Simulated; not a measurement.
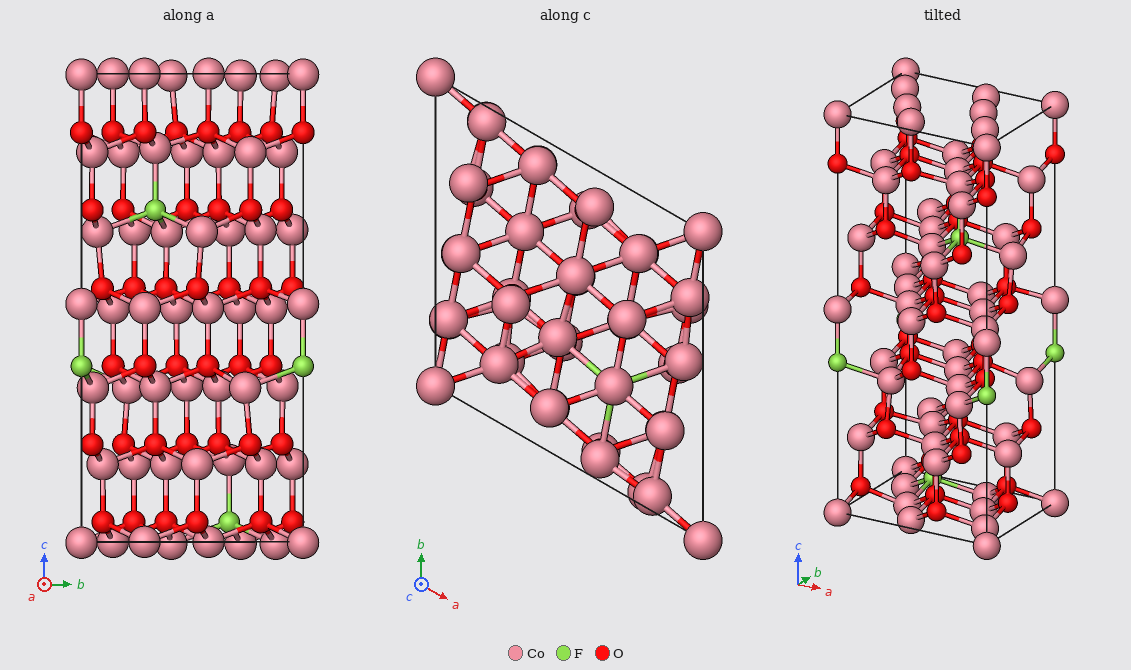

Drawn in the ball-and-stick manner and seen along the a axis, along the c axis and slightly off an axis. The frame is the conventional unit cell; atoms at its boundary are shown with their periodic copies.

Bonding distances used: Co–F up to 2.38 Å, Co–O up to 2.46 Å (cut-off distances).

The composition is Co₁₄O₁₃F.

Which atoms are bonded to O?

Each O has four Co in a tetrahedral arrangement.

How many neighbours does F have, and of what kind?

Four Co in a tetrahedral arrangement.

How far does the bonding extend?

The bonds build a three-dimensional framework.

The cell started as a structure listed in the Materials Project, repeated into a supercell with a point defect put in. The atoms were relaxed in a fixed cell with the program, DFT PBE+U, scalar-relativistic, plane waves, PAW.

Time and hardware: the PBE+U relaxation behind this (28 atoms in its input) took 2.7 min of wall time on 4 threads of virtual AMD Turin (Zen 5), with a peak memory of 1.8 GiB. The host was shared, so the time is rough. The program was a development build.
